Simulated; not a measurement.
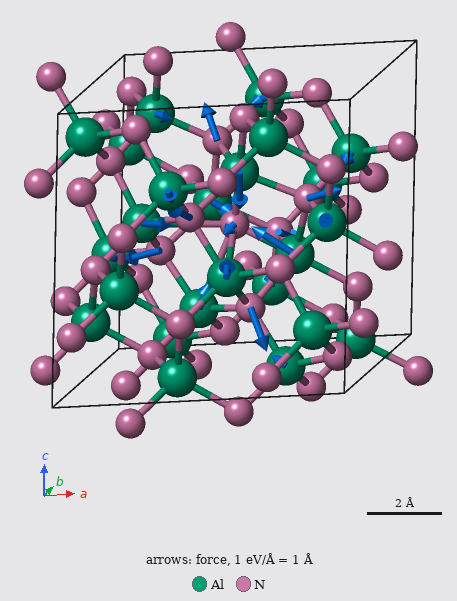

Starting geometry of a defect cell of composition Al₂₄N₂₅ (cell charge −2) with the computed forces as blue arrows. The picture is a ball-and-stick view of the cell of the calculation (origin shifted), seen slightly off an axis.

Case: N interstitial, charge -2, atoms relaxed at the host's cell.

The calculation used DFT PBE, scalar-relativistic, plane waves, PAW. Set-up: plane-wave cutoff 420 eV; k-point mesh 3 × 3 × 3; occupations gaussian; smearing width 0.01 eV; collinear spin; atoms relaxed in a fixed cell; force threshold 0.025 eV/Å; at most 45 steps.

**Is this structure relaxed? If not, where do the atoms go?**

It isn't relaxed: the largest force vector, on Al atoms, is 1.41 eV/Å. The final displacements follow the starting forces only in part (cosine between the two patterns 0.52). After 5 geometry steps the energy has fallen by 0.452 eV per cell of the calculation. Largest force component: 1.4 eV/Å at the start, 0.006 eV/Å at the end. The largest move is that of an N atom, 0.21 Å along [−1 −1 −1]. Largest moves by element: N 0.21 Å, Al 0.08 Å. The lattice vectors keep their values. Near-neighbour distances that change, for instance: Al–N 2.592 → 2.367 Å, Al–N 1.855 → 1.814 Å, Al–N 1.924 → 1.953 Å, Al–N 1.907 → 1.930 Å. Bond angles that change, for instance: N–Al–N 119.6° → 129.0°, Al–N–Al 101.3° → 95.3°, Al–N–Al 101.3° → 95.7°.

Limits of the set-up: the periodic images lie only 8.0 Å apart, so the values are limited by the cell's size; the cell is charged, on a uniform background, and energies carry no finite-size correction.

Time and hardware: the PBE relaxation behind this (49 atoms in its input) needed 1.7 min (wall time) on 4 threads of Intel Xeon Gold 6455B (Sapphire Rapids), with a peak memory of 2.1 GiB. Launch command: `dft run input.yaml --threads 4 --pin off --max-ram 8192MiB --backend cpu --events-out ev --progress --plain --runs-dir out`. The machine was shared with other jobs. The program was a development build.
